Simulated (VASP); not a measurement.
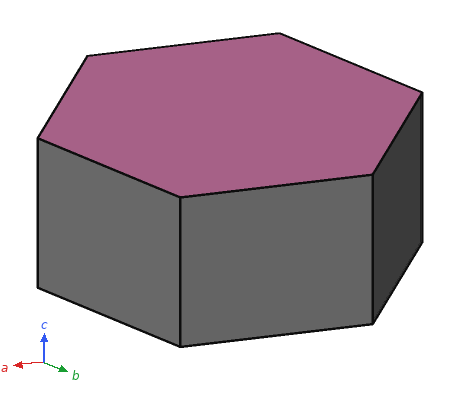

BFDH (Bravais–Friedel–Donnay–Harker) growth shape, computed from the cell and space group alone: each face lies at a distance from the centre proportional to 1/d(hkl), with d taken for the first order that the space group does not extinguish. It ignores bonding, solvent and kinetics. Faces of one form share a colour. Cell of VS2: space group P-3m1 (No. 164), a = 3.270 Å, b = 3.270 Å, c = 5.933 Å, α = 90.00°, β = 90.00°, γ = 120.00°. Origin: a cell listed in the Materials Project, as set up for an electronic-structure calculation. Forms under 0.4 % of the area are left out.

Question: Index the forms that can be seen.

Answer: pink: {001} (d = 5.93 Å, 51 % of the area); grey: {100} (d = 2.83 Å, 49 % of the area).

Timing: the PBE single point behind this (3 atoms in its input) took 1.8 min of wall time on one MPI rank of Intel Xeon Platinum 8488C (Sapphire Rapids). Launch command: `mpirun -np 1 vasp_std > vasp.out`. The host was shared with other jobs, which can slow a run.
